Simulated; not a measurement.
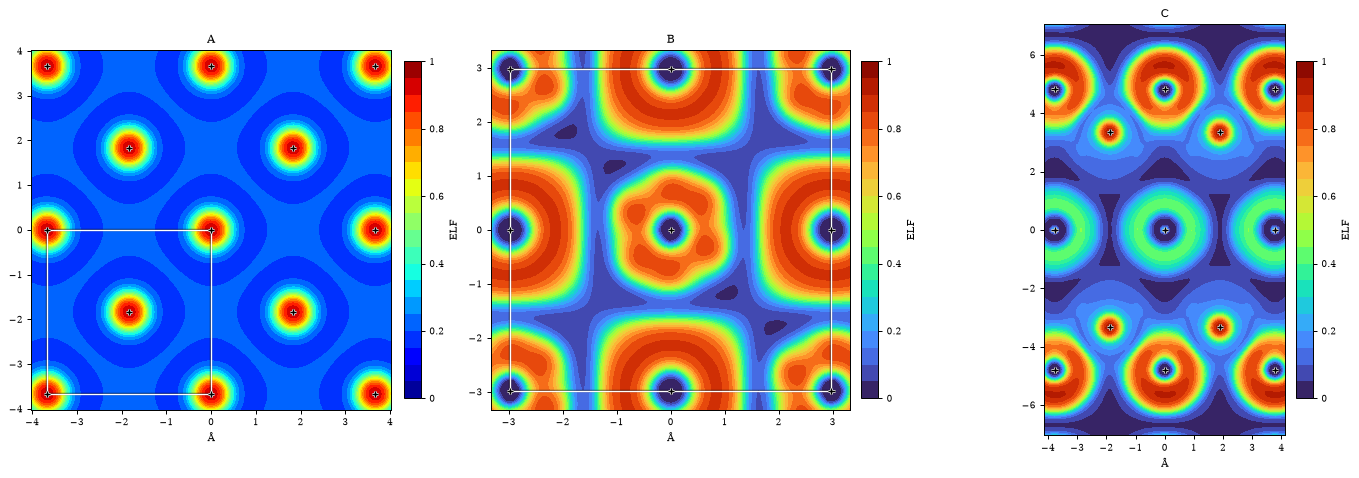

The electron localisation function of 3 systems, each on a plane through atoms (crosses mark nuclei in the plane).

Level of theory: DFT, PBE, PAW, plane waves, scalar-relativistic.

System 1: Cu, the (100) plane of the conventional cell. Space group Fm-3m; computed pressure about −4 GPa in this cell; computed without spin polarisation.

System 2: TlCu2S2, the (100) plane of the conventional cell. Space group I4/mmm; not relaxed (largest force 0.7 eV/Å); the program warned that a starting moment wasn't kept; spin-polarised, but the moments vanished.

System 3: EuS, the (001) plane of the conventional cell. Space group Fm-3m; computed pressure about −7 GPa in this cell; computed without spin polarisation; no Hubbard U on the f states and no spin–orbit coupling.

```
Eu S
1.0
     5.95700    0.00000    0.00000
     0.00000    5.95700    0.00000
     0.00000    0.00000    5.95700
Eu S
4 4
Direct
  0.50000 0.00000 0.50000
  0.00000 0.00000 0.00000
  0.00000 0.50000 0.50000
  0.50000 0.50000 0.00000
  0.00000 0.00000 0.50000
  0.50000 0.00000 0.00000
  0.50000 0.50000 0.50000
  0.00000 0.50000 0.00000
```

Q: Which map belongs to which system?

A: Panel A is system 1, Cu: the plane holds Cu. Cu–Cu (2.59 Å): the ELF is about 0.20 at the midpoint: no shared electron pair shows on this line. Panel B is system 3, EuS: the plane holds Eu and S. Eu–S (2.98 Å): the ELF peaks at about 0.85 in the valence shell of S, 0.9 Å from its nucleus, and drops to about 0.10 between the two atoms; no localised pair shows between them. Panel C is system 2, TlCu2S2: the plane holds Tl, Cu and S. Cu–S (2.39 Å): the ELF peaks at about 0.85 in the valence shell of S, 0.8 Å from its nucleus, and is about 0.40 at the midpoint.

Time and hardware: 3 timed runs behind this took 1.2 to 82 s of wall time each, on 2 threads of Arm Neoverse V2. Launch command: `dft run input.yaml --threads 2 --pin off --max-ram 5120MiB --backend cpu --events-out ev --progress --plain --runs-dir out`. The hosts were shared, so the times are rough. The program was a development build.
